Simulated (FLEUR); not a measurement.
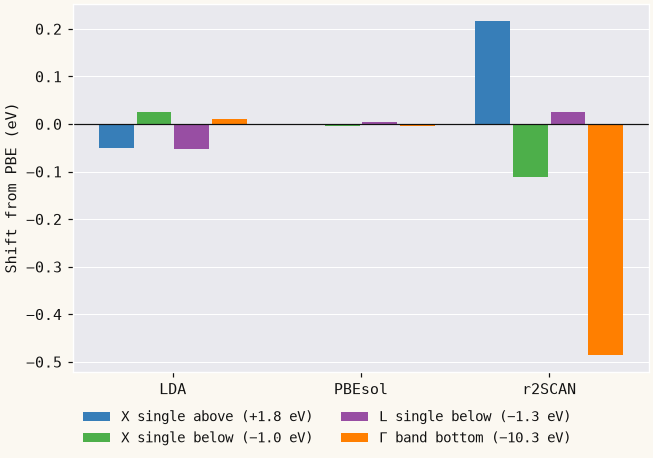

Levels near the Fermi level of fcc Zn, space group Fm-3m, 1 atom in the primitive cell (cubic a = 3.930 Å), a metal, by four methods on one cell, as shifts from PBE. Each level is counted from the Fermi level of its run and named by k point, degeneracy (spin aside) and side; the legend gives its PBE energy; the band bottom is the lowest valence level above the core-like shells.

Which method departs most from PBE, and how?

Answer. r2SCAN: it moves X single above by +0.22 eV, X single below by −0.11 eV, L single below by +0.03 eV and Γ band bottom by −0.49 eV. At these levels the other methods stay within 0.05 eV of PBE.

How does the occupied bandwidth compare?

Answer. The Fermi level lies 10.30 eV (LDA), 10.31 eV (PBE), 10.31 eV (PBEsol) and 10.79 eV (r2SCAN) above the band bottom.

| method | X single above (eV) | X single below (eV) | L single below (eV) | Γ band bottom (eV) |
| --- | --- | --- | --- | --- |
| LDA | 1.73 | −0.93 | −1.38 | −10.30 |
| PBE | 1.78 | −0.95 | −1.33 | −10.31 |
| PBEsol | 1.78 | −0.96 | −1.32 | −10.31 |
| r2SCAN | 2.00 | −1.07 | −1.30 | −10.79 |

Settings. LDA: all-electron, 12×12×12 k mesh, Fermi-Dirac smearing of 0.05 eV (FLEUR MaX-R8.1 (later development tree)). PBE: all-electron, 12×12×12 k mesh, Fermi-Dirac smearing of 0.05 eV (FLEUR MaX-R8.1 (later development tree)). PBEsol: all-electron, 12×12×12 k mesh, Fermi-Dirac smearing of 0.05 eV (FLEUR MaX-R8.1 (later development tree)). r2SCAN: all-electron, 12×12×12 k mesh, Fermi-Dirac smearing of 0.05 eV (FLEUR). No run carries moments or holds spin-orbit coupling.

This isn't the form of Zn at room conditions, which is hcp. r2SCAN: the meta-GGA is that of a development version, with a GGA for the radial functions and cores and without core tails. The Fermi levels are those of this mesh and smearing.

Wall times: PBEsol single point, 18 s; r2SCAN band structure, 18 s; LDA band structure, 19 s; PBE single point, 22 s. They ran on one thread of various AMD EPYC, Arm Neoverse and Intel Xeon processors. Launch command of the longest: `inpgen -f crystal.txt -profile fastHighL; fleur_MPI`. Each time covers all that its run computed. The hosts were shared with other jobs, which can slow a run.
